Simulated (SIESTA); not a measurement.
System: BN (space group F-43m).

How it was computed, with SIESTA 5.4.2: DFT in numerical atomic orbitals with pseudopotentials, no spin polarisation; energies at scaled volumes of the given cell, shape and fractions fixed, counted from the fit's minimum, third-order Birch-Murnaghan fit. All runs: no spin polarisation.

- k mesh: 13×13×13
- occupations: Fermi–Dirac
- smearing width: 0.05 eV
- potentials: PseudoDojo 0.4 standard, converted to PSML, two zetas on semicore shells

What does the calculation give for the pressure against volume, with one curve for each functional? The cases: LDA; PBEsol; PBE.

The fitted equilibrium volumes, smallest first, are LDA 5.793, PBEsol 5.923, PBE 5.999 Å³/atom. The fitted bulk moduli, smallest first, are PBE 380.4, PBEsol 390.9, LDA 406.0 GPa. For LDA, the pressure falls from 14.52 GPa at volume 5.6017 Å³/atom to −30.02 GPa at 6.3168 Å³/atom, and changes sign near 5.79 Å³/atom. For PBEsol, the pressure falls from 24.00 GPa at volume 5.6017 Å³/atom to −22.41 GPa at 6.3168 Å³/atom, and changes sign near 5.92 Å³/atom.

LDA:
```tsv
volume (Å³/atom)	pressure (GPa)
5.6017	14.52
5.7209	5.20
5.8401	-3.25
5.9593	-10.90
6.0785	-17.89
6.1977	-24.27
6.3168	-30.02
```

PBEsol:
```tsv
volume (Å³/atom)	pressure (GPa)
5.6017	24.00
5.7209	14.36
5.8401	5.63
5.9593	-2.36
6.0785	-9.67
6.1977	-16.46
6.3168	-22.41
```

PBE:
```tsv
volume (Å³/atom)	pressure (GPa)
5.6017	29.10
5.7209	19.45
5.8401	10.59
5.9593	2.60
6.0785	-4.90
6.1977	-11.91
6.3168	-17.88
```

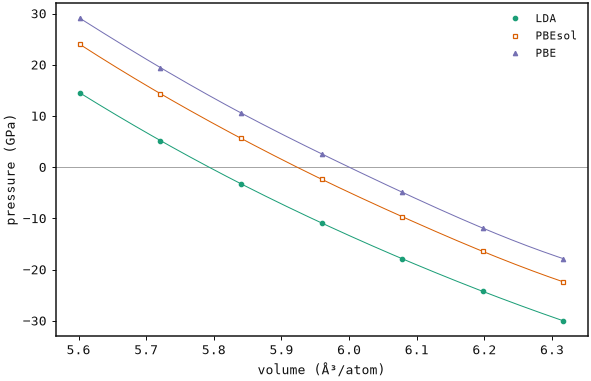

Caveats: mulliken charges of long orbitals.

Wall-clock times with 2 atoms in the input: PBEsol single point (7 runs), 70 to 80 s each; LDA single point (7 runs), 94 s to 2.2 min each; PBE single point (7 runs), 3.8 to 4.7 min each; PBEsol equation of state, 8.9 min; LDA equation of state, 13 min; PBE equation of state, 30 min. They ran on one thread of various Arm Neoverse and Intel Xeon processors. The times give a sense of scale, and aren't a controlled comparison. The hosts were shared, so the times are rough.
